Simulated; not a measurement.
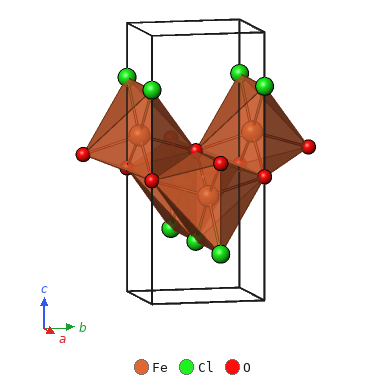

Shown here is a polyhedral view of the crystal, taken slightly off an axis. Thin lines show the conventional unit cell, with boundary atoms drawn in all their periodic places. Some atoms of the next cells are drawn as well.

FeClO, space group Pmmn (No. 59), a = 3.336 Å, b = 3.851 Å, c = 8.963 Å, α = 90.00°, β = 90.00°, γ = 90.00°. The structure was taken from a structure as deposited in the Crystallography Open Database. Earlier steps of the study, as a rule a relaxation of our own, may have changed the cell and positions, so they can lie some per cent off the listed ones. The program was used for an electronic-structure calculation on it.

This one geometry was computed with an electronic-structure code (DFT, plane waves, PAW) at four levels of theory: PBE+U (U_eff = 6.00 eV on Fe d), PBE+U (U_eff = 2.00 eV on Fe d), PBE+U with spin-orbit coupling (U_eff = 4.00 eV on Fe d) and PBE+U (U_eff = 1.00 eV on Fe d).

Q: Which level gives the highest pressure at this volume, and what does that say about its equilibrium volume?

A: Highest: PBE+U (U_eff = 6.00 eV on Fe d) (0.6 GPa), which points to the largest equilibrium volume. Lowest, with the smallest volume: PBE+U (U_eff = 2.00 eV on Fe d) (-0.8 GPa) and PBE+U (U_eff = 1.00 eV on Fe d) (-1.2 GPa). Levels within 0.5 GPa of each other can't be told apart.

Q: How does the band gap change with the level of theory?

A: PBE+U (U_eff = 1.00 eV on Fe d): a gap of 0.30 eV on the k-mesh; PBE+U (U_eff = 2.00 eV on Fe d): a gap of 0.65 eV on the k-mesh; PBE+U with spin-orbit coupling (U_eff = 4.00 eV on Fe d): a gap of 1.31 eV on the k-mesh; PBE+U (U_eff = 6.00 eV on Fe d): a gap of 1.85 eV on the k-mesh.

Q: Collect the results in a table.

A:
| level | cutoff (eV) | k-mesh of the run's cell | gap (eV) | pressure (GPa) | absolute moment (μB/atom) |
| --- | --- | --- | --- | --- | --- |
| PBE+U (U_eff = 6.00 eV on Fe d) | 420 | 6×6×4 | 1.85 | 0.6 | 1.55 |
| PBE+U (U_eff = 2.00 eV on Fe d) | 420 | 6×6×4 | 0.65 | -0.8 | 1.51 |
| PBE+U with spin-orbit coupling (U_eff = 4.00 eV on Fe d) | 420 | 6×6×4 | 1.31 | 0.0 | 1.53 |
| PBE+U (U_eff = 1.00 eV on Fe d) | 420 | 6×6×4 | 0.30 | -1.2 | 1.49 |

Gaps are taken on the k-mesh or band path of each run.

Wall times with 6 atoms in the input: PBE+U single point (3 runs), 16 to 20 s each; PBE+U single point with spin-orbit coupling, 53 s. They ran on 4 threads of Arm Neoverse V1. Launch command: `dft run input.yaml --threads 4 --pin off --max-ram 7168MiB --backend cpu --events-out ev --progress --plain --runs-dir out`. The times give a sense of scale, and aren't a controlled comparison. The hosts were shared with other jobs. The program was a development build.
